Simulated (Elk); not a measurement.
# MoSe2: single-point calculation

System: MoSe2 (R3m, 3 atoms in the cell).
Method: DFT, PBE, all-electron APW+lo, Dirac cores, scalar-relativistic bands (Elk 11.2.3 (patched build)).

The structure derives from an entry of the Crystallography Open Database. Its volume is 1.04 times that of the source entry. The run did not end well. It belongs to a series of runs on one base structure; here: volume scaled by 1.04.

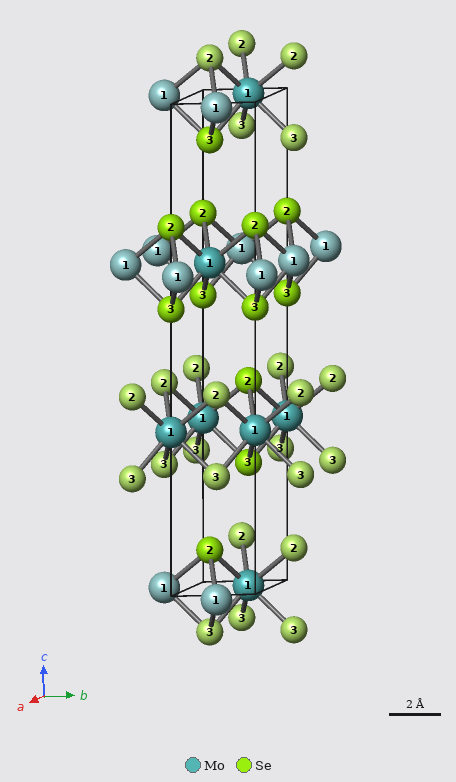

**Figure 1.** The structure as given in the input (ball-and-stick view of the cell 3 times as large as that of the calculation, set on its symmetry axes, seen slightly off an axis; neighbours outside the cell are drawn fainter; atoms are numbered from 1 in the order of the input).

**Input (elk.in)**
```
tasks
  0
  110
  115
  21

xctype
  20

rgkmax
  8.0

gmaxvr
  16.0

lmaxapw
  10

lmaxo
  7

lmaxi
  3

nrmtscf
  2.0

nempty
  8

epspot
  1e-06

epsengy
  1e-05

maxscl
  120

hmaxvr
  6.0

lradstp
  4

swidth
  0.002

tforce
  .true.

sppath
  './'

avec
  3.15142319639 1.81947503071 12.37593428318
  -3.15142319639 1.81947503071 12.37593428318
  0.00000000000 -3.63895006159 12.37593428318

atoms
  2
  'Mo.in'
  1
  0.666700000000 0.666700000000 0.666700000000   0.000 0.000 0.000
  'Se.in'
  2
  0.250366666700 0.250366666700 0.250366666700   0.000 0.000 0.000
  0.416700000000 0.416700000000 0.416700000000   0.000 0.000 0.000

ngridk
  12 12 12

plot1d
  9 40
  0.0000000000 0.0000000000 0.0000000000
  -0.5000000000 -0.5000000000 -0.5000000000
  -0.5000000000 -0.1810760353 -0.8189239647
  -0.1810760353 0.1810760353 -0.5000000000
  -0.0000000000 -0.0000000000 -0.5000000000
  0.0000000000 0.0000000000 0.0000000000
  -0.0000000000 0.3405380176 -0.3405380177
  -0.3405380177 -0.0000000000 -0.6594619824
  -0.5000000000 -0.0000000000 -0.5000000000
```

**Species file Mo.in**
```
 'Mo'                                       : spsymb
 'molybdenum'                               : spname
  -42.0000                                  : spzn
   174887.9214                              : spmass
  0.308607E-06    2.2500    48.6428    600    : rminsp, rmt, rmaxsp, nrmt
  15                                        : nstsp
   1   0   1   2.00000  T                   : nsp, lsp, ksp, occsp, spcore
   2   0   1   2.00000  T
   2   1   1   2.00000  T
   2   1   2   4.00000  T
   3   0   1   2.00000  T
   3   1   1   2.00000  T
   3   1   2   4.00000  T
   3   2   2   4.00000  T
   3   2   3   6.00000  T
   4   0   1   2.00000  F
   4   1   1   2.00000  F
   4   1   2   4.00000  F
   4   2   2   3.00000  F
   4   2   3   2.00000  F
   5   0   1   1.00000  F
   1                                        : apword
    0.1500   0  F                           : apwe0, apwdm, apwve
   0                                        : nlx
   6                                        : nlorb
   0   2                                    : lorbl, lorbord
    0.1500   0  F                           : lorbe0, lorbdm, lorbve
    0.1500   1  F
   1   2                                    : lorbl, lorbord
    0.1500   0  F                           : lorbe0, lorbdm, lorbve
    0.1500   1  F
   2   2                                    : lorbl, lorbord
    0.1500   0  F                           : lorbe0, lorbdm, lorbve
    0.1500   1  F
   0   2                                    : lorbl, lorbord
    0.1500   0  F                           : lorbe0, lorbdm, lorbve
   -2.3643   0  T
   1   2                                    : lorbl, lorbord
    0.1500   0  F                           : lorbe0, lorbdm, lorbve
   -1.3863   0  T
   2   2                                    : lorbl, lorbord
    0.1500   0  F                           : lorbe0, lorbdm, lorbve
   -0.1404   0  T
```

**Species file Se.in**
```
 'Se'                                       : spsymb
 'selenium'                                 : spname
  -34.0000                                  : spzn
   143935.2749                              : spmass
  0.342997E-06    2.0800    37.1314    500    : rminsp, rmt, rmaxsp, nrmt
  12                                        : nstsp
   1   0   1   2.00000  T                   : nsp, lsp, ksp, occsp, spcore
   2   0   1   2.00000  T
   2   1   1   2.00000  T
   2   1   2   4.00000  T
   3   0   1   2.00000  T
   3   1   1   2.00000  T
   3   1   2   4.00000  T
   3   2   2   4.00000  F
   3   2   3   6.00000  F
   4   0   1   2.00000  F
   4   1   1   2.00000  F
   4   1   2   2.00000  F
   1                                        : apword
    0.1500   0  F                           : apwe0, apwdm, apwve
   0                                        : nlx
   5                                        : nlorb
   0   2                                    : lorbl, lorbord
    0.1500   0  F                           : lorbe0, lorbdm, lorbve
    0.1500   1  F
   1   2                                    : lorbl, lorbord
    0.1500   0  F                           : lorbe0, lorbdm, lorbve
    0.1500   1  F
   2   2                                    : lorbl, lorbord
    0.1500   0  F                           : lorbe0, lorbdm, lorbve
    0.1500   1  F
   2   2                                    : lorbl, lorbord
    0.1500   0  F                           : lorbe0, lorbdm, lorbve
   -1.9444   0  T
   0   2                                    : lorbl, lorbord
    0.1500   0  F                           : lorbe0, lorbdm, lorbve
   -0.6402   0  T
```

Run on 1 thread of Arm Neoverse N1, 60 GiB of memory available, shared host.

Command:
```bash
OMP_NUM_THREADS=1 elk
```

**INFO.OUT (set-up, first and last loops)**
```
┌─────────────────────────┐
│ Elk code version 11.2.3 │
└─────────────────────────┘

All units are atomic (Hartree, Bohr, etc.)

┌─────────────────────────────────────────────────┐
│ Ground-state run starting from atomic densities │
└─────────────────────────────────────────────────┘

Lattice vectors :
   3.151423196       1.819475031       12.37593428
  -3.151423196       1.819475031       12.37593428
   0.000000000      -3.638950062       12.37593428

Reciprocal lattice vectors :
  0.9968806021      0.5755492840      0.1692312721
 -0.9968806021      0.5755492840      0.1692312721
  0.1602179630E-16  -1.151098568      0.1692312721

Unit cell volume      :    425.7768771
Brillouin zone volume :   0.5825826313

Muffin-tin inner radius fraction :   0.1000000000E-01

Nuclei treated as point charges

Species : 1 (Mo)
 parameters loaded from : Mo.in
 name : molybdenum
 nuclear charge    :   -42.00000000
 electronic charge :    42.00000000
 atomic mass :    174887.9214
 muffin-tin radius :    2.250000000
 number of radial points in muffin-tin :   1197
 inner part over the whole radius :   0.9714613595E-02
 number on inner part of muffin-tin    :    861
 approximate nuclear radius :   0.8334154960E-04
 number of mesh points to nuclear radius :    457
 atomic positions (lattice), magnetic fields (Cartesian) :
  1 :   0.00000000  0.00000000  0.00000000    0.00000000  0.00000000  0.00000000

Species : 2 (Se)
 parameters loaded from : Se.in
 name : selenium
 nuclear charge    :   -34.00000000
 electronic charge :    34.00000000
 atomic mass :    143935.2749
 muffin-tin radius :    2.080000000
 number of radial points in muffin-tin :    997
 inner part over the whole radius :   0.9552574362E-02
 number on inner part of muffin-tin    :    713
 approximate nuclear radius :   0.7785908700E-04
 number of mesh points to nuclear radius :    375
 atomic positions (lattice), magnetic fields (Cartesian) :
  1 :   0.58366667  0.58366667  0.58366667    0.00000000  0.00000000  0.00000000
  2 :   0.75000000  0.75000000  0.75000000    0.00000000  0.00000000  0.00000000

Total number of atoms per unit cell :    3
Total muffin-tin volume :    123.1020473
 ratio of muffin-tin to unit cell volume :   0.2891233740

Spin treatment :
 spin-unpolarised

Number of Bravais lattice symmetries :   12
Number of crystal symmetries         :    6
Crystal has no inversion symmetry
Complex Hermitian eigensolver will be used

k-point grid :     12    12    12
k-point offset :    0.000000000       0.000000000       0.000000000
k-point set is reduced with full crystal symmetry group
Total number of k-points :      364

Muffin-tin radius times maximum |G+k| :    8.000000000
 using average radius
Maximum |G+k| for APW functions       :    3.744149766
Maximum (1/2)|G+k|²                   :    7.009328735
Maximum |G| for potential and density :    16.00000000
Constant for pseudocharge density :    9
 order of it for each species :   16  16
 order of it for pair densities of each species (exact exchange by exxq0 0: 17) :   14  12
Radial integration step length :    4

G-vector grid sizes :     70    70    70
Number of G-vectors :    29391

Maximum angular momentum used for
 APW functions            :   10
 outer part of muffin-tin :    7
 inner part of muffin-tin :    3

Total nuclear charge    :   -110.0000000
Total core charge       :    64.00000000
Total valence charge    :    46.00000000
Total excess charge     :    0.000000000
Total electronic charge :    110.0000000

Effective Wigner radius, rₛ :   0.9740178725

Number of empty states         :     24
Total number of valence states :     48
Total number of core states    :     64

Third-order local-orbitals added for an l without core states : T
Total number of local-orbitals :     58

Exchange-correlation functional :     20     0     0
 Perdew-Burke-Ernzerhof, Phys. Rev. Lett. 77, 3865 (1996)
 gradient requirement :    1
 generalised gradient approximation (GGA)

Smearing type :    3
 Fermi-Dirac
Smearing width :   0.2000000000E-02
Effective electronic temperature (K) :    631.5500496

Mixing type :    3
 Broyden mixing, J. Phys. A: Math. Gen. 17, L317 (1984)

Kohn-Sham potential initialised from atomic data

┌──────────────────────────────┐
│ Self-consistent loop started │
└──────────────────────────────┘

┌─────────────────┐
│ Loop number : 1 │
└─────────────────┘

Energies :
 Fermi                       :     0.20329910168368
 sum of occupied eigenvalues :     -5229.8355502292
 electron kinetic            :      9171.1478676949
 core electron kinetic       :      8662.8537822526
 Coulomb                     :     -17782.505487714
 Coulomb potential           :     -14009.320133445
 nuclear-nuclear             :     -980.95318645507
 electron-nuclear            :     -19613.373436880
 Hartree                     :      2811.8211356207
 Madelung                    :     -10777.845420992
 xc potential                :     -391.66328447937
 exchange                    :     -294.21763692946
 correlation                 :     -5.5610920748517
 electron entropic           :    -0.11424932954342E-06
 total energy                :     -8911.1363491379

Density of states at Fermi energy :   0.2745542718E-02
 (states/Hartree/unit cell)

Estimated indirect band gap :   0.3230801558E-01
 from k-point 309 to k-point 32
Estimated direct band gap   :   0.5413082541E-01
 at k-point 183

Charges :
 core                        :    64.00000000
 valence                     :    46.00000000
 interstitial                :    7.836351633
 muffin-tins (core leakage)
  species : 1 (Mo)
   atom 1                    :    38.78821284     (  0.4970716070E-05)
  species : 2 (Se)
   atom 1                    :    31.68965100     (  0.4768146120E-03)
   atom 2                    :    31.68578453     (  0.4767020021E-03)
 total in muffin-tins        :    102.1636484
 total calculated charge     :    109.9986891
 total charge                :    110.0000000
 error                       :   0.1310866847E-02

┌─────────────────┐
│ Loop number : 2 │
└─────────────────┘

Energies :
 Fermi                       :     0.20342262851364
 sum of occupied eigenvalues :     -5229.8147923492
 electron kinetic            :      9171.0022919886
 core electron kinetic       :      8662.7004804699
 Coulomb                     :     -17782.610435300
 Coulomb potential           :     -14009.041936328
 nuclear-nuclear             :     -980.95318645507
 electron-nuclear            :     -19613.868280149
 Hartree                     :      2812.2110313047
 Madelung                    :     -10778.089467136
 xc potential                :     -391.77514801013
 exchange                    :     -294.22582911341
 correlation                 :     -5.5613027290305
 electron entropic           :    -0.11490694104112E-06
 total energy                :     -8911.3952752684

Density of states at Fermi energy :   0.2752870466E-02
 (states/Hartree/unit cell)

Estimated indirect band gap :   0.3247479021E-01
 from k-point 309 to k-point 32
Estimated direct band gap   :   0.5384479285E-01
 at k-point 183

Charges :
 core                        :    64.00000000
 valence                     :    46.00000000
 interstitial                :    7.827964294
 muffin-tins (core leakage)
  species : 1 (Mo)
   atom 1                    :    38.81250456     (  0.4959780842E-05)
  species : 2 (Se)
   atom 1                    :    31.68172212     (  0.4768985375E-03)
   atom 2                    :    31.67780903     (  0.4767849438E-03)
 total in muffin-tins        :    102.1720357
 total calculated charge     :    109.9986883
 total charge                :    110.0000000
 error                       :   0.1311692437E-02

RMS change in Kohn-Sham potential (target) :   0.1855836208     (  0.1000000000E-05)
Absolute change in total energy (target)   :   0.2589261305     (  0.1000000000E-04)

[... loops left out ...]

┌──────────────────┐
│ Loop number : 13 │
└──────────────────┘

Energies :
 Fermi                       :     0.30682892718262
 sum of occupied eigenvalues :     -5218.2868147917
 electron kinetic            :      9175.1246158008
 core electron kinetic       :      8662.0719476353
 Coulomb                     :     -17785.212000907
 Coulomb potential           :     -14002.655775375
 nuclear-nuclear             :     -980.95318645507
 electron-nuclear            :     -19625.500437830
 Hartree                     :      2821.2416233783
 Madelung                    :     -10783.884113219
 xc potential                :     -390.75565521705
 exchange                    :     -294.48437662460
 correlation                 :     -5.5627638039368
 electron entropic           :    -0.20163758821917E-06
 total energy                :     -8910.1345257364

Density of states at Fermi energy :   0.5032154251E-02
 (states/Hartree/unit cell)

Estimated indirect band gap :   0.3157159367E-01
 from k-point 309 to k-point 183
Estimated direct band gap   :   0.5007529287E-01
 at k-point 183

Charges :
 core                        :    64.00000000
 valence                     :    46.00000000
 interstitial                :    7.520813422
 muffin-tins (core leakage)
  species : 1 (Mo)
   atom 1                    :    39.40172548     (  0.4697068604E-05)
  species : 2 (Se)
   atom 1                    :    31.54036807     (  0.4733000543E-03)
   atom 2                    :    31.53709303     (  0.4731526532E-03)
 total in muffin-tins        :    102.4791866
 total calculated charge     :    109.9987208
 total charge                :    110.0000000
 error                       :   0.1279247539E-02

RMS change in Kohn-Sham potential (target) :   0.1006992197E-04 (  0.1000000000E-05)
Absolute change in total energy (target)   :   0.1702491081E-03 (  0.1000000000E-04)

┌──────────────────┐
│ Loop number : 14 │
└──────────────────┘
```

**File EVALCORE.OUT**
```
Species :    1 (Mo), atom :    1
 n =  1, l =  0, k =  1 :   -727.7275523
 n =  2, l =  0, k =  1 :   -102.4249264
 n =  2, l =  1, k =  1 :   -94.19126461
 n =  2, l =  1, k =  2 :   -90.27522814
 n =  3, l =  0, k =  1 :   -17.10592177
 n =  3, l =  1, k =  1 :   -13.97341048
 n =  3, l =  1, k =  2 :   -13.32854135
 n =  3, l =  2, k =  2 :   -7.793380012
 n =  3, l =  2, k =  3 :   -7.671264362

Species :    2 (Se), atom :    1
 n =  1, l =  0, k =  1 :   -458.9157945
 n =  2, l =  0, k =  1 :   -58.54797300
 n =  2, l =  1, k =  1 :   -52.47179931
 n =  2, l =  1, k =  2 :   -50.93710288
 n =  3, l =  0, k =  1 :   -7.355205028
 n =  3, l =  1, k =  1 :   -5.277577090
 n =  3, l =  1, k =  2 :   -5.061822630

Species :    2 (Se), atom :    2
 n =  1, l =  0, k =  1 :   -458.9158286
 n =  2, l =  0, k =  1 :   -58.54796682
 n =  2, l =  1, k =  1 :   -52.47179877
 n =  2, l =  1, k =  2 :   -50.93710156
 n =  3, l =  0, k =  1 :   -7.355160802
 n =  3, l =  1, k =  1 :   -5.277531628
 n =  3, l =  1, k =  2 :   -5.061776016
```

**File LINENGY.OUT**
```
Species : 1 (Mo), atom : 1
 APW functions :
  l = 0, energy derivative = 0 :   0.1500000000
  l = 1, energy derivative = 0 :   0.1500000000
  l = 2, energy derivative = 0 :   0.1500000000
  l = 3, energy derivative = 0 :   0.1500000000
  l = 4, energy derivative = 0 :   0.1500000000
  l = 5, energy derivative = 0 :   0.1500000000
  l = 6, energy derivative = 0 :   0.1500000000
  l = 7, energy derivative = 0 :   0.1500000000
  l = 8, energy derivative = 0 :   0.1500000000
  l = 9, energy derivative = 0 :   0.1500000000
  l = 10, energy derivative = 0 :   0.1500000000
 local-orbital functions :
  l.o. = 1, l = 0, energy derivative = 0 :   0.1500000000
  l.o. = 1, l = 0, energy derivative = 1 :   0.1500000000
  l.o. = 2, l = 1, energy derivative = 0 :   0.1500000000
  l.o. = 2, l = 1, energy derivative = 1 :   0.1500000000
  l.o. = 3, l = 2, energy derivative = 0 :   0.1500000000
  l.o. = 3, l = 2, energy derivative = 1 :   0.1500000000
  l.o. = 4, l = 0, energy derivative = 0 :   0.1500000000
  l.o. = 4, l = 0, energy derivative = 0 :   -1.957010906
  l.o. = 5, l = 1, energy derivative = 0 :   0.1500000000
  l.o. = 5, l = 1, energy derivative = 0 :  -0.9912519632
  l.o. = 6, l = 2, energy derivative = 0 :   0.1500000000
  l.o. = 6, l = 2, energy derivative = 0 :   0.4559447937

Species : 2 (Se), atom : 1
 APW functions :
  l = 0, energy derivative = 0 :   0.1500000000
  l = 1, energy derivative = 0 :   0.1500000000
  l = 2, energy derivative = 0 :   0.1500000000
  l = 3, energy derivative = 0 :   0.1500000000
  l = 4, energy derivative = 0 :   0.1500000000
  l = 5, energy derivative = 0 :   0.1500000000
  l = 6, energy derivative = 0 :   0.1500000000
  l = 7, energy derivative = 0 :   0.1500000000
  l = 8, energy derivative = 0 :   0.1500000000
  l = 9, energy derivative = 0 :   0.1500000000
  l = 10, energy derivative = 0 :   0.1500000000
 local-orbital functions :
  l.o. = 1, l = 0, energy derivative = 0 :   0.1500000000
  l.o. = 1, l = 0, energy derivative = 1 :   0.1500000000
  l.o. = 2, l = 1, energy derivative = 0 :   0.1500000000
  l.o. = 2, l = 1, energy derivative = 1 :   0.1500000000
  l.o. = 3, l = 2, energy derivative = 0 :   0.1500000000
  l.o. = 3, l = 2, energy derivative = 1 :   0.1500000000
  l.o. = 4, l = 2, energy derivative = 0 :   0.1500000000
  l.o. = 4, l = 2, energy derivative = 0 :   -1.463646716
  l.o. = 5, l = 0, energy derivative = 0 :   0.1500000000
  l.o. = 5, l = 0, energy derivative = 0 :   0.1566465760
  l.o. = 6, l = 2, energy derivative = 0 :   0.1500000000
  l.o. = 6, l = 2, energy derivative = 1 :   0.1500000000
  l.o. = 6, l = 2, energy derivative = 2 :   0.1500000000

Species : 2 (Se), atom : 2
 APW functions :
  l = 0, energy derivative = 0 :   0.1500000000
  l = 1, energy derivative = 0 :   0.1500000000
  l = 2, energy derivative = 0 :   0.1500000000
  l = 3, energy derivative = 0 :   0.1500000000
  l = 4, energy derivative = 0 :   0.1500000000
  l = 5, energy derivative = 0 :   0.1500000000
  l = 6, energy derivative = 0 :   0.1500000000
  l = 7, energy derivative = 0 :   0.1500000000
  l = 8, energy derivative = 0 :   0.1500000000
  l = 9, energy derivative = 0 :   0.1500000000
  l = 10, energy derivative = 0 :   0.1500000000
 local-orbital functions :
  l.o. = 1, l = 0, energy derivative = 0 :   0.1500000000
  l.o. = 1, l = 0, energy derivative = 1 :   0.1500000000
  l.o. = 2, l = 1, energy derivative = 0 :   0.1500000000
  l.o. = 2, l = 1, energy derivative = 1 :   0.1500000000
  l.o. = 3, l = 2, energy derivative = 0 :   0.1500000000
  l.o. = 3, l = 2, energy derivative = 1 :   0.1500000000
  l.o. = 4, l = 2, energy derivative = 0 :   0.1500000000
  l.o. = 4, l = 2, energy derivative = 0 :   -1.463589974
  l.o. = 5, l = 0, energy derivative = 0 :   0.1500000000
  l.o. = 5, l = 0, energy derivative = 0 :   0.1569032571
  l.o. = 6, l = 2, energy derivative = 0 :   0.1500000000
  l.o. = 6, l = 2, energy derivative = 1 :   0.1500000000
  l.o. = 6, l = 2, energy derivative = 2 :   0.1500000000
```

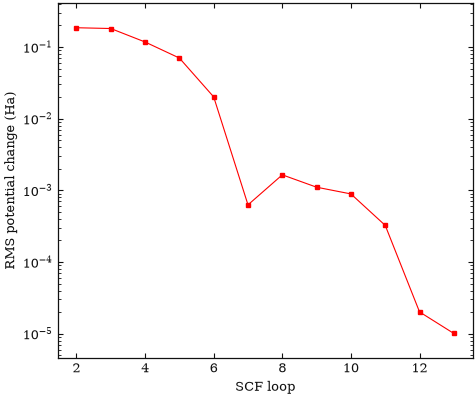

**Figure 2.** Convergence of the self-consistent field: RMS potential change against the SCF loop. The run ended after 13 loops.

**What the run reported**

| quantity | value |
| --- | --- |
| outcome | stopped at the time limit |
| space group (tolerance 0.01 Å) | R3m (160) |
| wall time | 22 min |
| peak memory | 0.31 GiB |

The run was cut off by its time limit, so the output is incomplete.
